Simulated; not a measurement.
System: HfO₂, space group P2_1/c (No. 14).

Starting cell:
```xyz
12
Lattice="5.0959 0.0000 -0.0128 0.0000 5.1768 0.0000 -0.8680 0.0000 5.1992" Properties=species:S:1:pos:R:3 pbc="T T T"
Hf    1.2316    0.2225    1.0788
Hf    3.4303    2.8108    1.5080
Hf    2.9963    4.9543    4.1076
Hf    0.7976    2.3659    3.6784
O     1.8620    3.9248    2.4897
O     2.7999    1.3365    0.0971
O     2.3659    1.2519    2.6967
O     1.4281    3.8403    5.0893
O     0.0666    1.7456    1.7720
O     4.5953    4.3340    0.8148
O     4.1613    3.4312    3.4145
O    -0.3674    0.8428    4.3716
```

Calculation: infrared-active and silent optical phonons at the zone centre of an insulator with atoms at rest in the given cell, intensity summed over the level, zero macroscopic field, imaginary frequencies are negative; PAW. Level: PBEsol, no spin polarisation.

wave cutoff 420 eV; k mesh 6×6×6; occupations fixed; pressure 0 GPa.

Predict the infrared spectrum of the zone-centre phonons.

The strongest infrared line is at 309.6 cm⁻¹, followed by 385.0 (67 % of it), 342.7 (58 % of it) and 400.5 (45 % of it).

```tsv
frequency (cm⁻¹)	infrared ((D/Å)²/amu)
116.0	0
127.0	0
129.6	0.038
130.2	0
143.7	0
163.0	0
179.1	0.869
226.6	19.5
238.2	0
246.1	0.273
249.6	0
249.9	16.8
309.6	63.1
324.0	0
325.5	0
331.0	26.5
342.7	36.7
376.1	0
385.0	42.3
390.8	0
400.5	28.4
482.3	0
490.1	13.5
500.8	0
501.9	19.8
537.8	0
557.0	0
591.7	13.6
616.9	0
641.1	0.042
652.0	0
718.8	15.6
755.8	0
```

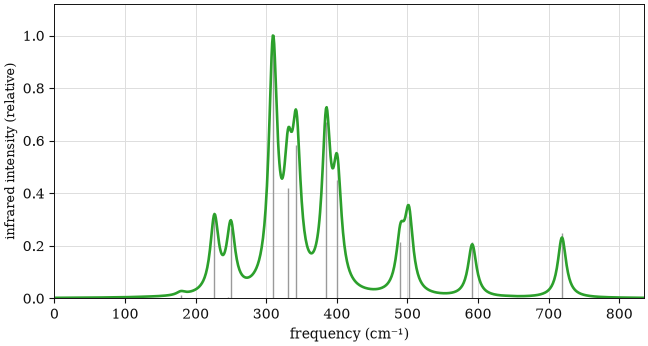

Lines are broadened by Lorentzians of 14 cm⁻¹ full width; the spectrum is scaled to its strongest line. These are zero-field (TO) frequencies; inactive modes don't show.

Timing: the PBEsol phonon run behind this needed 20 min of wall time on 4 threads of Arm Neoverse V1, with a peak memory of 5.1 GiB. Command: `dft run input.yaml --threads 4 --pin off --max-ram 12288MiB --backend cpu --events-out ev --progress --plain --runs-dir out`. The host was shared with other jobs. The program was a development build.
